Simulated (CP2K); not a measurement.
**A series of single points on AlNi**

System: AlNi (Pm-3m, 2 atoms in the cell).
Method: Kohn-Sham DFT of a periodic cell, PBE, GTH-PBE with UZH-TZVP basis (short-range sets on d metals), spin-polarised (CP2K 2026.2).

The 6 runs differ only in the geometry, by an even scaling of the cell at fixed fractional positions. The structure derives from an entry of the Crystallography Open Database.

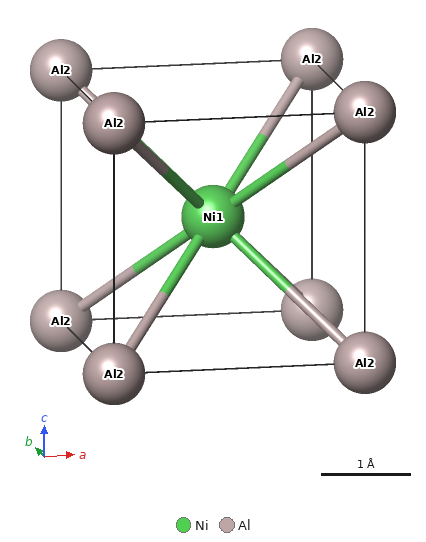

Figure 1. The structure of run 4 (ball-and-stick view of the cell of the calculation, seen slightly off an axis; atoms are numbered from 1 in the order of the input). An atom can appear more than once, as a periodic image.

## Input of run 4
```
&GLOBAL
  PROJECT alni_eos
  RUN_TYPE ENERGY_FORCE
  PRINT_LEVEL LOW
&END GLOBAL
&FORCE_EVAL
  METHOD QS
  STRESS_TENSOR ANALYTICAL
  &DFT
    BASIS_SET_FILE_NAME BASIS_MOLOPT_UCL
    BASIS_SET_FILE_NAME BASIS_MOLOPT_UZH
    POTENTIAL_FILE_NAME GTH_POTENTIALS
    UKS T
    MULTIPLICITY 2
    WFN_RESTART_FILE_NAME previous-RESTART.kp
    &MGRID
      CUTOFF 600
      REL_CUTOFF 60
      NGRIDS 4
    &END MGRID
    &QS
      METHOD GPW
      EPS_DEFAULT 1.0E-10
    &END QS
    &KPOINTS
      SCHEME MONKHORST-PACK 9 9 9
      GAMMA_CENTERED T
      SYMMETRY T
      SYMMETRY_BACKEND SPGLIB
    &END KPOINTS
    &SCF
      SCF_GUESS RESTART
      EPS_SCF 1.0E-6
      MAX_SCF 150
      ADDED_MOS 13 14
      CHOLESKY OFF
      EPS_EIGVAL 1.0E-7
      &DIAGONALIZATION ON
        ALGORITHM STANDARD
      &END DIAGONALIZATION
      &MIXING ON
        METHOD PULAY_MIXING
        ALPHA 0.4
        BETA 1.5
        NBUFFER 6
      &END MIXING
      &SMEAR ON
        METHOD FERMI_DIRAC
        ELECTRONIC_TEMPERATURE [K] 580.226
      &END SMEAR
    &END SCF
    &XC
      &XC_FUNCTIONAL PBE
      &END XC_FUNCTIONAL
    &END XC
    &PRINT
      &KPOINTS ON
      &END KPOINTS
      &MULLIKEN ON
      &END MULLIKEN
      &MO ON
        ENERGIES T
        OCCUPATION_NUMBERS T
        &EACH
          QS_SCF 0
        &END EACH
        ADD_LAST NUMERIC
      &END MO
    &END PRINT
  &END DFT
  &SUBSYS
    &CELL
      ABC 2.9000800262 2.9000800262 2.9000800262
      ALPHA_BETA_GAMMA 90.0000000000 90.0000000000 90.0000000000
      PERIODIC XYZ
    &END CELL
    &COORD
      Ni  1.4500400131 1.4500400131 1.4500400131
      Al  0.0000000000 0.0000000000 0.0000000000
    &END COORD
    &KIND Ni
      BASIS_SET TZVP-MOLOPT-SR-GTH-q18
      POTENTIAL GTH-PBE-q18
      MAGNETIZATION 1.0
    &END KIND
    &KIND Al
      BASIS_SET TZVP-MOLOPT-PBE-GTH-q3
      POTENTIAL GTH-PBE-q3
      POTENTIAL_FILE_NAME POTENTIAL_UZH
    &END KIND
    &PRINT
      &ATOMIC_COORDINATES ON
      &END ATOMIC_COORDINATES
      &CELL ON
      &END CELL
    &END PRINT
  &END SUBSYS
  &PRINT
    &FORCES ON
    &END FORCES
    &STRESS_TENSOR ON
    &END STRESS_TENSOR
  &END PRINT
&END FORCE_EVAL
```

Command:
```bash
OMP_NUM_THREADS=2 cp2k.psmp -i alni_eos.inp -o alni_eos.out
```

Run 2 differs from it as follows:
```diff
-      ABC 2.9000800262 2.9000800262 2.9000800262
+      ABC 2.8420627945 2.8420627945 2.8420627945
-      Ni  1.4500400131 1.4500400131 1.4500400131
+      Ni  1.4210313972 1.4210313972 1.4210313972
```

## Results, with one run withheld

| run | volume per atom (Å³) | free energy per atom, from the lowest run given (meV) | pressure (GPa) |
| --- | --- | --- | --- |
| 1 | 11.239 | 35.23 | 13.93 |
| 2 | 11.478 | ? | ? |
| 3 | 11.717 | 6.46 | 5.64 |
| 4 | 12.196 | 0.00 | −1.08 |
| 5 | 12.435 | 3.79 | −3.95 |
| 6 | 12.674 | 11.64 | −6.53 |

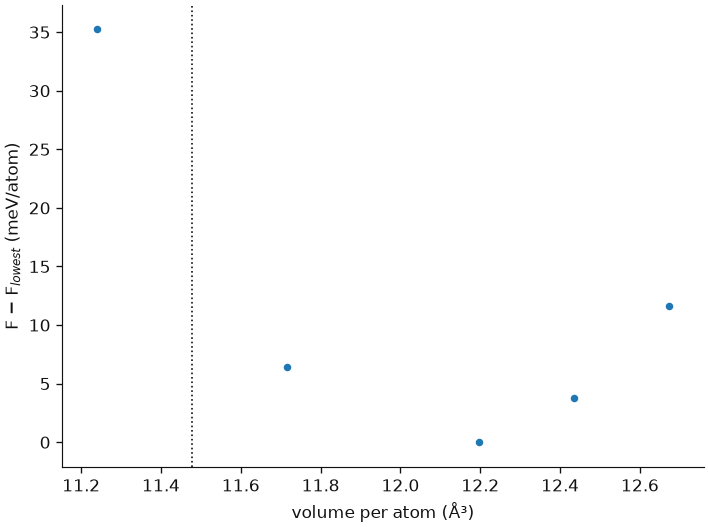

Figure 2. Free energy per atom of the runs given; the dotted line marks run 2.

Estimate the energy of run 2 from the others.

A cubic polynomial in V^(−2/3) (the Birch–Murnaghan form), fitted to the 5 runs given, misses them by under 0.01 meV per atom. With x = V^(−2/3) − 0.19043 Å⁻², it reads F = −0.036758 + 614.67 x + 3.7593e+05 x² + 3.0324e+05 x³ (meV per atom). At run 2 it gives 17.75 meV per atom, and the run itself gives 17.75. The slope of the fit gives a pressure −dF/dV of 9.57 GPa there, and the run prints 9.57 GPa. The fit has its minimum at 12.112 Å³ per atom, where V d²F/dV² gives 159 GPa: the bulk modulus at this level, since symmetry fixes the shape and the positions.

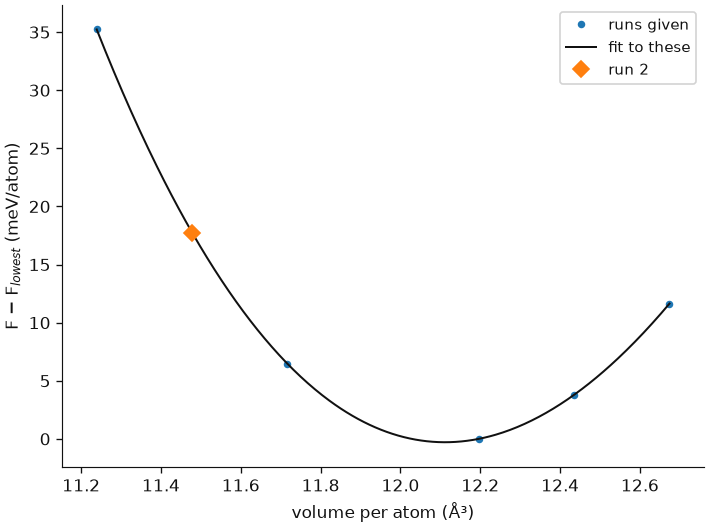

Figure 3. The fit and the withheld run.

## Some lines of the output (run 2)
```
[...]
 CELL| Volume [angstrom^3]:                                            22.956253
 CELL_REF| Volume [angstrom^3]:                                        22.956253
                        Smear method:                                FERMI_DIRAC
  Step     Update method      Time    Convergence         Total energy    Change
  Fermi energy:                                                 0.42470445985394
  Total energy:                                              -171.42910431716197
  Total energy (extrapolated to T->0):                       -171.42898933856856
 MO| E(Fermi):            0.424704 a.u.         11.556796 eV
 MO| Band gap:            0.045560 a.u.          1.239751 eV
```

Cost: 6 timed runs behind this (PBE single point; inputs of 2 atoms) needed 70 to 98 s of wall time each (median 82 s), on 2 threads of Arm Neoverse V2. The hosts were shared with other jobs, which can slow a run.
